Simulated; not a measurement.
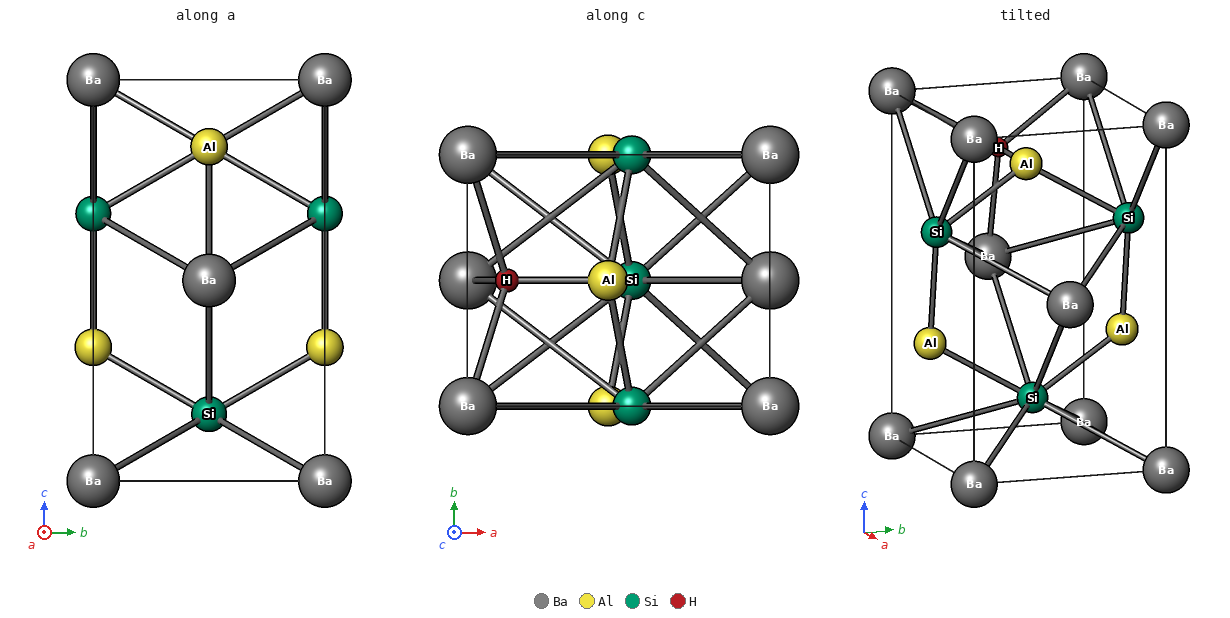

Ball-and-stick drawing of the structure, looking along the a axis, along the c axis and slightly off an axis. The wireframe shows the conventional unit cell. Cell: a = 5.211 Å, b = 4.331 Å, c = 7.501 Å, α = 90.00°, β = 90.00°, γ = 90.00°.

The stoichiometry is Ba2Al2Si2H. The lattice is primitive monoclinic and the space group Pm (No. 6). The cell has 7 atoms, namely 2 Ba, 2 Al, 2 Si, 1 H. Si is linked to six Ba and three Al (about 3.5 to 3.8 Å to Ba, 2.5 Å to Al). Each H atom is coordinated by three Ba and one Al in a distorted tetrahedral arrangement (about 2.6 Å to Ba, 1.7 Å to Al). Al takes two kinds of site: 1a with three Si at about 2.5 Å; 1b with three Si and one H in a distorted tetrahedral arrangement (about 2.5 Å to Si, 1.7 Å to H). With all bonds counted the structure is a three-dimensional framework. Leaving out the bonds to Ba, what remains is Al2Si2H layers parallel to (100).

It goes back to a structure based on an entry of the Materials Project. Earlier steps of the study may have refined or changed the cell and positions. It went into a calculation with the program.

The PBE single point behind this (7 atoms in its input) needed 13 s of wall time on 2 threads of Arm Neoverse V1, with a peak memory of 0.49 GiB. Launch command: `dft run input.yaml --threads 2 --pin off --max-ram 5120MiB --backend cpu --events-out ev --progress --plain --runs-dir out`. The host was shared, and the program was a development build.
